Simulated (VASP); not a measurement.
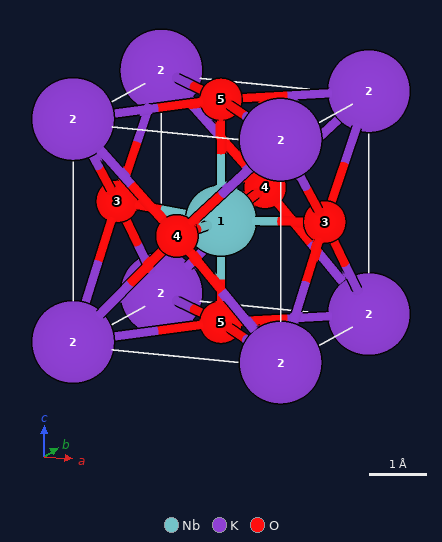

*The structure as given in the input (ball-and-stick view of the cell of the calculation, seen slightly off an axis; atoms are numbered from 1 in the order of the input).*

# NMR shielding calculation, with input and output: KNbO$_{3}$ (part 1 of 2)

The run: NMR shielding calculation of KNbO$_{3}$ (5 atoms in the cell). Method and program: Kohn-Sham DFT of a periodic cell, PBE, VASP PAW PBE potentials, recommended, no spin polarisation (VASP 6.6.1).

The structure derives from an entry of the Crystallography Open Database. The run did not end well.

**INCAR**
```
SYSTEM = KNbO3
PREC = Accurate
ENCUT = 520
EDIFF = 1E-8
ISMEAR = 0
SIGMA = 0.02
LREAL = .False.
LASPH = .True.
NELM = 80
ALGO = Fast
ISIF = 2
LWAVE = .False.
LCHARG = .False.
GGA = PE
LCHIMAG = .True.
DQ = 0.001
ICHIBARE = 1
LNMR_SYM_RED = .True.
```

**KPOINTS**
```
Automatic mesh
0
Gamma
  5 5 5
  0 0 0
```

**POSCAR**
```
KNbO3
1.0
    3.9960000000      0.0000000000      0.0000000000
    0.0000000000      3.9960000000      0.0000000000
    0.0000000000      0.0000000000      4.0630000000
Nb K O
1 1 3
Direct
    0.5000000000      0.5000000000      0.5000000000
    0.0000000000      0.0000000000      0.0180000000
    0.0000000000      0.5000000000      0.5400000000
    0.5000000000      0.0000000000      0.5400000000
    0.5000000000      0.5000000000      0.0440000000
```

Run on 1 thread of Intel Xeon (Sapphire Rapids), 64 GiB of memory available, shared host.

Launch command:
```bash
cat potpaw_PBE.64/Nb_sv/POTCAR potpaw_PBE.64/K_sv/POTCAR potpaw_PBE.64/O/POTCAR > POTCAR
mpirun -np 1 vasp_std > vasp.out
```

**OSZICAR**
```
N       E                     dE             d eps       ncg     rms          rms(c)
DAV:   1     0.409268528892E+03    0.40927E+03   -0.22804E+04   864   0.170E+03
DAV:   2    -0.184345167913E+02   -0.42770E+03   -0.41819E+03  1112   0.551E+02
DAV:   3    -0.470215122522E+02   -0.28587E+02   -0.28521E+02  1432   0.127E+02
DAV:   4    -0.480281117911E+02   -0.10066E+01   -0.10060E+01  1384   0.212E+01
DAV:   5    -0.480510008457E+02   -0.22889E-01   -0.22888E-01  1296   0.258E+00    0.195E+01
RMM:   6    -0.385875989167E+02    0.94634E+01   -0.41564E+01  1041   0.362E+01    0.674E+00
RMM:   7    -0.387733110730E+02   -0.18571E+00   -0.44071E+00  1234   0.134E+01    0.442E+00
RMM:   8    -0.387996838271E+02   -0.26373E-01   -0.11305E+00  1248   0.683E+00    0.107E+00
RMM:   9    -0.388320528141E+02   -0.32369E-01   -0.41754E-01  1456   0.330E+00    0.663E-01
RMM:  10    -0.388423069932E+02   -0.10254E-01   -0.14807E-01  1451   0.192E+00    0.505E-01
[... 390 further cycles ...]
RMM:   4    -0.122463220364E+03   -0.10238E+00   -0.36561E-01  1714   0.198E+00
RMM:   5    -0.122475800161E+03   -0.12580E-01   -0.41713E-02  1722   0.639E-01
RMM:   6    -0.122477300660E+03   -0.15005E-02   -0.56878E-03  1749   0.208E-01
RMM:   7    -0.122477503760E+03   -0.20310E-03   -0.82607E-04  1756   0.714E-02
RMM:   8    -0.122477532148E+03   -0.28388E-04   -0.95526E-05  1742   0.241E-02
RMM:   9    -0.122477536521E+03   -0.43735E-05   -0.21146E-05  1702   0.882E-03
RMM:  10    -0.122477537233E+03   -0.71107E-06   -0.22196E-06  1420   0.307E-03
RMM:  11    -0.122477537353E+03   -0.12056E-06   -0.60445E-07  1031   0.123E-03
RMM:  12    -0.122477537374E+03   -0.21380E-07   -0.71583E-08   784   0.514E-04
RMM:  13    -0.122477537378E+03   -0.30412E-08   -0.10913E-08   601   0.293E-04
       N       E                     dE             d eps       ncg     rms
RLQ:   1    -0.244579331894E+01   -0.24458E+01   -0.34530E+01   835   0.811E+01
RLQ:   2    -0.342340603630E+01   -0.97761E+00   -0.36852E+00  1454   0.571E+00
RLQ:   3    -0.351741780534E+01   -0.94012E-01   -0.24898E-01  1476   0.142E+00
RLQ:   4    -0.352507700337E+01   -0.76592E-02   -0.26449E-02  1550   0.414E-01
RLQ:   5    -0.352595980227E+01   -0.88280E-03   -0.26777E-03  1527   0.123E-01
RLQ:   6    -0.352605343428E+01   -0.93632E-04   -0.35212E-04  1504   0.396E-02
RLQ:   7    -0.352606504256E+01   -0.11608E-04   -0.42140E-05  1378   0.128E-02
RLQ:   8    -0.352606645278E+01   -0.14102E-05   -0.45322E-06  1246   0.432E-03
RLQ:   9    -0.352606661853E+01   -0.16576E-06   -0.65808E-07   994   0.156E-03
RLQ:  10    -0.352606664277E+01   -0.24233E-07   -0.93630E-08   811   0.636E-04
RLQ:  11    -0.352606664636E+01   -0.35975E-08   -0.13284E-08   601   0.324E-04
```

**Parts of OUTCAR**
```
SYSTEM = KNbO3
   PREC = Accurate
   ENCUT = 520
   EDIFF = 1E-8
   ISMEAR = 0
   LREAL = .False.
   LASPH = .True.
   NELM = 80
   ISIF = 2
   GGA = PE

 ion  position               nearest neighbor table
   1  0.500  0.500  0.500-   5 1.85   4 2.00   3 2.00   4 2.00   3 2.00   5 2.21
   2  0.000  0.000  0.018-   3 2.79   4 2.79   3 2.79   4 2.79   5 2.83   5 2.83   5 2.83   5 2.83

   3  0.000  0.500  0.540-   1 2.00   1 2.00   2 2.79   2 2.79
   4  0.500  0.000  0.540-   1 2.00   1 2.00   2 2.79   2 2.79
   5  0.500  0.500  0.044-   1 1.85   1 2.21   2 2.83   2 2.83   2 2.83   2 2.83

  LATTYP: Found a simple tetragonal cell.
 ALAT       =     3.9960000000
 C/A-ratio  =     1.0167667668

  Lattice vectors:

 A1 = (   3.9960000000,   0.0000000000,   0.0000000000)
 A2 = (   0.0000000000,   3.9960000000,   0.0000000000)
 A3 = (   0.0000000000,   0.0000000000,   4.0630000000)

Analysis of symmetry for initial positions (statically):
=====================================================================
 Subroutine PRICEL returns:
 Original cell was already a primitive cell.

 Routine SETGRP: Setting up the symmetry group for a
 simple tetragonal supercell.

 Subroutine GETGRP returns: Found  8 space group operations
 (whereof  8 operations were pure point group operations)
 out of a pool of 16 trial point group operations.

The static configuration has the point symmetry C_4v.

Analysis of symmetry for dynamics (positions and initial velocities):
=====================================================================
 Subroutine PRICEL returns:
 Original cell was already a primitive cell.

 Routine SETGRP: Setting up the symmetry group for a
 simple tetragonal supercell.

 Subroutine GETGRP returns: Found  8 space group operations
 (whereof  8 operations were pure point group operations)
 out of a pool of 16 trial point group operations.

The dynamic configuration has the point symmetry C_4v.

 Subroutine INISYM returns: Found  8 space group operations
 (whereof  8 operations are pure point group operations),
 and found     1 'primitive' translations

----------------------------------------------------------------------------------------

                                     Primitive cell

  volume of cell :      64.8780

  direct lattice vectors                    reciprocal lattice vectors
     3.996000000  0.000000000  0.000000000     0.250250250  0.000000000  0.000000000
     0.000000000  3.996000000  0.000000000     0.000000000  0.250250250  0.000000000
     0.000000000  0.000000000  4.063000000     0.000000000  0.000000000  0.246123554

  length of vectors
     3.996000000  3.996000000  4.063000000     0.250250250  0.250250250  0.246123554

  position of ions in fractional coordinates (direct lattice)
     0.500000000  0.500000000  0.500000000
     0.000000000  0.000000000  0.018000000
     0.000000000  0.500000000  0.540000000
     0.500000000  0.000000000  0.540000000
     0.500000000  0.500000000  0.044000000

  ion indices of the primitive-cell ions
   primitive index   ion index
                 1           1
                 2           2
                 3           3
                 4           4
                 5           5

----------------------------------------------------------------------------------------

 KPOINTS: Automatic mesh

Automatic generation of k-mesh.
 Grid dimensions read from file:
 generate k-points for:    5    5    5

 Generating k-lattice:

  Cartesian coordinates                     Fractional coordinates (reciprocal lattice)
     0.050050050  0.000000000  0.000000000     0.200000000  0.000000000  0.000000000
     0.000000000  0.050050050  0.000000000     0.000000000  0.200000000  0.000000000
     0.000000000  0.000000000  0.049224711     0.000000000  0.000000000  0.200000000

  Length of vectors
     0.050050050  0.050050050  0.049224711

  Shift w.r.t. Gamma in fractional coordinates (k-lattice)
     0.000000000  0.000000000  0.000000000

 Subroutine IBZKPT returns following result:
 ===========================================

 Found     18 irreducible k-points:

 Following reciprocal coordinates:
            Coordinates               Weight
  0.000000  0.000000  0.000000      1.000000
  0.200000  0.000000  0.000000      4.000000
  0.400000  0.000000  0.000000      4.000000
  0.200000  0.200000  0.000000      4.000000
  0.400000  0.200000  0.000000      8.000000
  0.400000  0.400000  0.000000      4.000000
  0.000000  0.000000  0.200000      2.000000
  0.200000  0.000000  0.200000      8.000000
  0.400000  0.000000  0.200000      8.000000
  0.200000  0.200000  0.200000      8.000000
  0.400000  0.200000  0.200000     16.000000
  0.400000  0.400000  0.200000      8.000000
  0.000000  0.000000  0.400000      2.000000
  0.200000  0.000000  0.400000      8.000000
  0.400000  0.000000  0.400000      8.000000
  0.200000  0.200000  0.400000      8.000000
  0.400000  0.200000  0.400000     16.000000
  0.400000  0.400000  0.400000      8.000000
   k-points           NKPTS =     18   k-points in BZ     NKDIM =     18   number of bands    NBANDS=     24
   number of dos      NEDOS =    301   number of ions     NIONS =      5
   total plane-waves  NPLWV =  27000
   dimension x,y,z NGX =    30 NGY =   30 NGZ =   30
   dimension x,y,z NGXF=    60 NGYF=   60 NGZF=   60
   ions per type =               1   1   3
   NGX,Y,Z   is equivalent  to a cutoff of  12.48, 12.48, 12.28 a.u.
   NGXF,Y,Z  is equivalent  to a cutoff of  24.96, 24.96, 24.55 a.u.
 SYSTEM =  KNbO3
   PREC   = accura    normal or accurate (medium, high low for compatibility)
   ISTART =      0    job   : 0-new  1-cont  2-samecut
   ICHARG =      2    charge: 1-file 2-atom 10-const
   ISPIN  =      1    spin polarized calculation?
   LNONCOLLINEAR =      F non collinear calculations
   LSORBIT =      F    spin-orbit coupling
   LASPH  =      T    aspherical Exc in radial PAW
   ENCUT  =  520.0 eV  38.22 Ry    6.18 a.u.   7.43  7.43  7.55*2*pi/ulx,y,z
   NELM   =     80;   NELMIN=  2; NELMDL= -5     # of ELM steps
   EDIFF  = 0.1E-07   stopping-criterion for ELM
   LREAL  =      F    real-space projection
   EDIFFG = 0.1E-06   stopping-criterion for IOM
   NSW    =      0    number of steps for IOM
   IBRION =     -1    ionic relax: 0-MD 1-quasi-New 2-CG
   NFREE  =      0    steps in history (QN), initial steepest desc. (CG)
   ISIF   =      2    stress and relaxation
   ISYM   =      2    0-nonsym 1-usesym 2-fastsym
   POTIM  = 0.5000    time-step for ionic-motion
   TEBEG  =    0.0;   TEEND  =   0.0 temperature during run
   PSTRESS=    0.0 pullay stress
   NELECT =      40.0000    total number of electrons
   NUPDOWN=      -1.0000    fix difference up-down
   EMIN   =  10.00;   EMAX   =-10.00  energy-range for DOS
   EFERMI =   0.00;   METHOD = LEGACY
   ISMEAR =     0;   SIGMA  =   0.02  broadening in eV -4-tet -1-fermi 0-gaus
   EFERMI_NEDOS =   21; number of points for ismear=-14 and -15
   IALGO  =     68    algorithm
   IMIX   =      4    mixing-type and parameters
     AMIX     =   0.40;   BMIX     =  1.00
     AMIX_MAG =   1.60;   BMIX_MAG =  1.00
  volume/ion in A,a.u.               =      12.98        87.56
  Fermi-wavevector in a.u.,A,eV,Ry     =   1.393356  2.633062 26.414925  1.941442
  Thomas-Fermi vector in A             =   2.517010
   LORBIT       =      0    0 simple, 1 ext, 2 COOP (PROOUT), +10 PAW based schemes
   GGA     = PE    functional components
   LHFCALC =     F    Hartree Fock is set to
   AEXX    =    0.0000 exact exchange contribution
   IVDW    =     0    specifies the selected vdW correction
   LEPSILON=     F    determine dielectric tensor
   LRPA    =     F    only Hartree local field effects (RPA)
 non-spin polarized calculation
 RMM-DIIS sequential band-by-band and
 Gauss-broadening in eV      SIGMA  =   0.02
  energy-cutoff  :      520.00
  volume of cell :       64.88
 maximum number of plane-waves:      1795
 NGX is ok and might be reduce to    30
   NGX = 15   NGY = 15   NGZ = 15

 number of electron      39.9999989 magnetization

 Free energy of the ion-electron system (eV)
  ---------------------------------------------------
  ext. energy  EPLUGINS =         0.00000000
  ---------------------------------------------------
  free energy    TOTEN  =       -38.85784556 eV

  energy without entropy =      -38.85784556  energy(sigma->0) =      -38.85784556

 E-fermi :   3.3774     XC(G=0): -10.7161     alpha+bet :-12.6848

 val. band max:        3.1295680196   @ k =   0.4000   0.4000   0.4000
 cond. band min:       4.8643452705   @ k =   0.0000   0.0000   0.0000
 fundamental gap:      1.7347772508
 Fermi energy:         3.3774279134

 k-point     1 :       0.0000    0.0000    0.0000
  band No.  band energies     occupation
      1     -51.6244      2.00000
      2     -27.8033      2.00000
      3     -27.6730      2.00000
      4     -27.6730      2.00000
      5     -24.1629      2.00000
      6     -13.9271      2.00000
      7     -13.4827      2.00000
      8     -13.4460      2.00000
      9      -7.7033      2.00000
     10      -7.7012      2.00000
     11      -7.7012      2.00000
     12       0.9800      2.00000
     13       0.9961      2.00000
     14       0.9961      2.00000
     15       1.6756      2.00000
     16       1.6756      2.00000
     17       2.1177      2.00000
     18       2.2232      2.00000
     19       2.4400      2.00000
     20       2.4400      2.00000
     21       4.8643      0.00000
     22       5.5247      0.00000
     23       5.5247      0.00000
     24       9.8213      0.00000
```

Time and hardware: the VASP run behind this (5 atoms in its input) lasted 9.4 min of wall time on one MPI rank of Intel Xeon Platinum 8488C (Sapphire Rapids). The machine was shared with other jobs.
